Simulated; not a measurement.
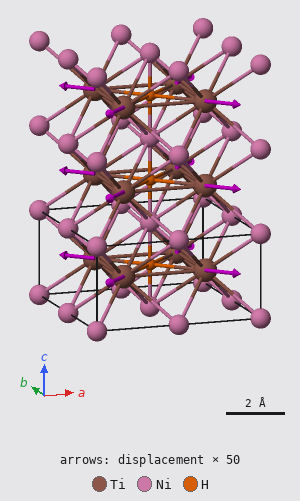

This is a relaxation of a crystal of Ti₄Ni₄H (set up in P4/mmm) (coarse preliminary run). The starting structure is drawn; purple arrows show the displacements (the part carried along by the change of the cell is left out), 50 times their true length.

Style: ball-and-stick. Shown: the cell of the calculation, repeated 1 × 1 × 3 with one cell outlined, slightly off an axis.

Case: 1 H put on empty site 1 of 4 host cells, relaxed.

Theory: DFT PBE, scalar-relativistic, plane waves, PAW.

The input:
```yaml
crystal:
  lattice:
    - [6.0733001469, 0.0, 0.0]
    - [0.0, 6.0733001469, 0.0]
    - [0.0, 0.0, 3.0366500734]
  atoms:
    - { symbol: Ti, position: [0.25, 0.25, 0.5] }
    - { symbol: Ti, position: [0.25, 0.75, 0.5] }
    - { symbol: Ti, position: [0.75, 0.25, 0.5] }
    - { symbol: Ti, position: [0.75, 0.75, 0.5] }
    - { symbol: Ni, position: [0.5, 0.0, 0.0] }
    - { symbol: Ni, position: [0.5, 0.5, 0.0] }
    - { symbol: Ni, position: [0.0, 0.0, 0.0] }
    - { symbol: Ni, position: [0.0, 0.5, 0.0] }
    - { symbol: H, position: [0.5, 0.5, 0.5] }
basis:
  ecutwfc: 420
kpoints:
  mp_grid: { grid: [4, 4, 6] }
hamiltonian:
  xc: pbe
scf:
  occupations: { method: gaussian, width: 0.1 }
output:
  forces: true
  stress: true
  eigenvalues: true
relax:
  adjacent_minimum: "off"
  f_tol: 0.0325
  max_steps: 70
  cell: { stress_tol: 0.24 }
```

Launched with:
```bash
dft run input.yaml --threads 2 --pin off --max-ram 5120MiB --backend cpu --events-out ev --progress --plain --runs-dir out
```

Question: Atoms of which element are displaced furthest, and by how much?

Answer: Titanium: up to 0.028 Å, against 0.000 Å for nickel.

Question: What happened in the run?

Answer: After 5 accepted moves (8 points after the start) the energy has fallen by 0.314 eV per cell of the calculation. The largest force component goes from 0.37 to 0.0073 eV/Å. Pressure: 0.84 GPa at the start and 0.14 GPa at the end. The line search rejected the trial step at point 4 of the run, counted from 0. At 2 points the geometry stayed and the basis and grid were re-selected for the new cell (energy shift of 16.4 meV per cell of the calculation at most each time). The largest moves relative to the cell, 0.028 Å, are those of Ti1, Ti2, Ti3 and Ti4. Ti4 goes along [1 1 0]. Ni and H stay in place. The drawn cell changes as follows: a = b 6.073 → 5.673 Å (−6.6 %), c 3.037 → 3.432 Å (+13.0 %); the volume changes by −1.4 %. Some distances before and after: Ti1–Ti1 3.037 → 3.432 Å, Ti1–Ti2 3.037 → 2.797 Å, Ni6–H9 1.518 → 1.716 Å, Ti1–Ti2 (another image) 3.037 → 2.876 Å. The space group stays P4/mmm (No. 123).

Timing: the PBE cell relaxation behind this (9 atoms in its input) took 71 s of wall time on 2 threads of Arm Neoverse V2, with a peak memory of 0.54 GiB. The machine was shared with other jobs. The program was a development build.
